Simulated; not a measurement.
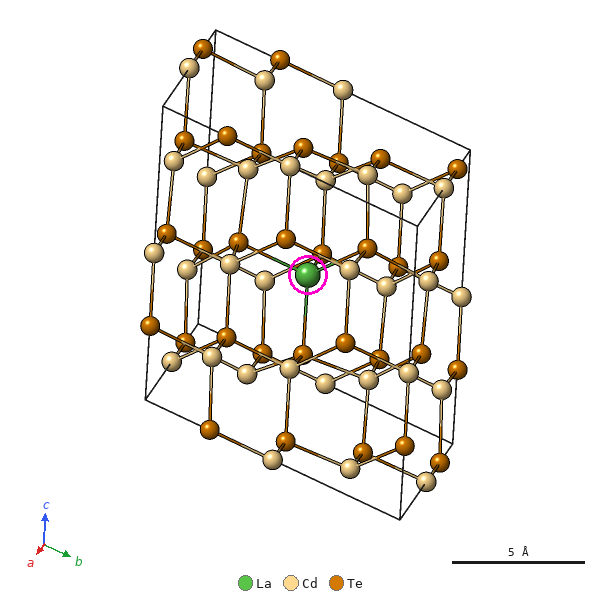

An orthographic ball-and-stick view of the structure, slightly off an axis. Atoms at the boundary of the supercell (the box) are drawn once for each face, edge or corner they touch. The host is CdTe, in a cell of 32 sites, and the cell carries a charge of +1. A ring marks the defect's site.

> How does this supercell depart from the perfect host?

Lanthanum on a cadmium site (a substitutional impurity). It is bonded to four Te in a tetrahedral arrangement at about 3.1 Å.

The atoms were relaxed in the host's cell with the program, DFT PBEsol, scalar-relativistic, plane waves, PAW.

The PBEsol relaxation behind this (32 atoms in its input) took 36 s (wall time) on 8 threads of Arm Neoverse V2, with a peak memory of 3.7 GiB. The machine was shared, and the program was a development build.
